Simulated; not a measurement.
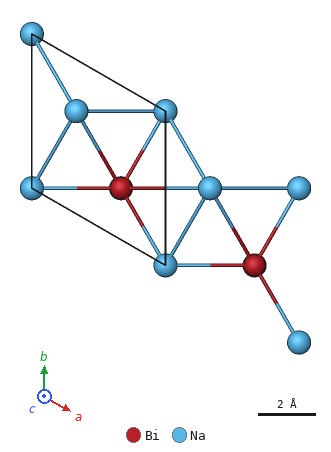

Solid Na3Bi (set up in P6_3/mmc), before the relaxation. Style: ball-and-stick. Shown: the cell of the calculation, repeated 2 × 1 × 1 with one cell outlined, along the c axis.

The run lets cell and atoms move.

The calculation used Kohn-Sham DFT of a periodic cell, PBEsol, built-in PAW.

Input
```yaml
crystal:
  lattice:
    - [5.448, 0.0, 0.0]
    - [-2.724, 4.7181063998, 0.0]
    - [0.0, 0.0, 9.655]
  atoms:
    - { symbol: Bi, position: [0.6666666667, 0.3333333333, 0.75] }
    - { symbol: Bi, position: [0.3333333333, 0.6666666667, 0.25] }
    - { symbol: Na, position: [0.6666666667, 0.3333333333, 0.417] }
    - { symbol: Na, position: [0.3333333333, 0.6666666667, 0.917] }
    - { symbol: Na, position: [0.6666666667, 0.3333333333, 0.083] }
    - { symbol: Na, position: [0.3333333333, 0.6666666667, 0.583] }
    - { symbol: Na, position: [0.0, 0.0, 0.75] }
    - { symbol: Na, position: [0.0, 0.0, 0.25] }
hamiltonian:
  xc: pbesol
  pseudopotentials: { kind: paw }
kpoints:
  mp_grid: { grid: [5, 5, 3] }
scf:
  occupations: { method: fermi_dirac, width: 0.05 }
output:
  forces: true
  stress: true
  eigenvalues: true
relax:
  f_tol: 0.01
  max_steps: 40
  cell: { stress_tol: 0.05 }
```

Launched with:
```bash
dft run input.yaml --threads 4 --pin off --max-ram 11264MiB --backend cpu --events-out ev --progress --plain --runs-dir out
```

What does the optimiser find from here?

Answer. The largest moves relative to the cell, 0.005 Å, are those of Na atoms. Bi stays in place. The volume changes by −1.4 %, with a = b 5.448 → 5.416 Å (−0.6 %), c 9.655 → 9.636 Å (−0.2 %). Among the contacts that change: Na–Na 3.530 → 3.507 Å, Bi–Na 3.145 → 3.127 Å, Bi–Na 3.535 → 3.519 Å, Bi–Na 3.215 → 3.203 Å. The space group stays P6_3/mmc (No. 194). After 2 accepted moves (3 points after the start) the energy has fallen by 0.4 meV per atom. The largest force component goes from 0.017 to 0.0017 eV/Å. Pressure: −0.26 GPa at the start and 0.00 GPa at the end. The SCF was repeated once at an unchanged geometry on a basis and grid sized afresh for the cell, which shifted the energy by less than 0.05 meV per atom at most.

Step by step:

| step | E − E(0), meV/atom | largest force component, eV/Å | pressure, GPa | volume, Å³/atom | note |
| --- | --- | --- | --- | --- | --- |
| 0 | 0.00 | 0.0167 | -0.26 | 31.022 |  |
| 1 | -0.34 | 0.0016 | -0.12 | 30.788 |  |
| 2 | -0.43 | 0.0017 | 0.00 | 30.593 |  |
| 3 | -0.41 | 0.0017 | 0.00 | 30.593 | same geometry, new basis |

Timing: the PBEsol cell relaxation behind this (8 atoms in its input) needed 6.6 s on 4 threads of Arm Neoverse V2, with a peak memory of 0.66 GiB. The host was shared, so the time is rough. The program was a development build.
